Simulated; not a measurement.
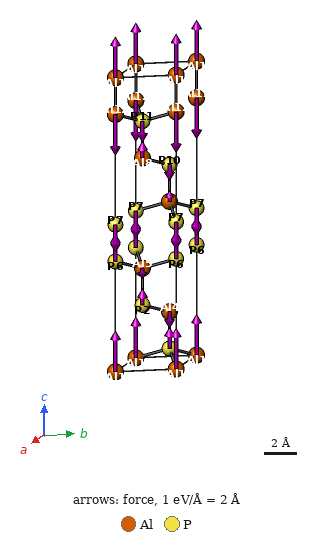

Starting geometry of an interface cell of composition AlP with the computed forces as purple arrows. The picture is a ball-and-stick view of the cell of the calculation, seen slightly off an axis.

Case: antiphase boundary on (1 1 1), species swapped.

Computed with an electronic-structure code, DFT PBE, scalar-relativistic, plane waves, PAW. (plane-wave cutoff 420 eV; k-point mesh 12 × 12 × 2; occupations gaussian; smearing width 0.05 eV; no spin polarisation; cell relaxed at fixed a, b, alpha, beta, gamma; force threshold 0.02 eV/Å; at most 45 steps)

**Is this structure relaxed? If not, where do the atoms go?**

It isn't relaxed: the largest force vector, on Al atoms, is 1.35 eV/Å. The final displacements follow the starting forces only in part (cosine between the two patterns 0.64). Over 4 accepted moves (5 points after the start) the energy falls by 0.337 eV per cell of the calculation. Largest force component: 1.3 eV/Å at the start, 0.0054 eV/Å at the end. Pressure: 1.14 GPa at the start and 0.29 GPa at the end. The SCF was repeated once at an unchanged geometry on a basis and grid sized afresh for the cell, which shifted the energy by 0.7 meV per cell of the calculation at most. The largest moves relative to the cell, 0.17 Å, are those of P atoms. Largest moves by element: P 0.17 Å, Al 0.10 Å. The drawn cell changes as follows: a = b unchanged at 3.894 Å, c 19.076 → 19.303 Å (+1.2 %); the volume changes by +1.2 %. Some distances before and after: Al–Al 2.385 → 2.609 Å, P–P 2.385 → 2.238 Å, Al–P 2.385 → 2.327 Å, Al–P 2.385 → 2.406 Å. Cost: 90 s on 2 threads of Arm Neoverse V2 (shared host), peak memory 0.66 GiB.
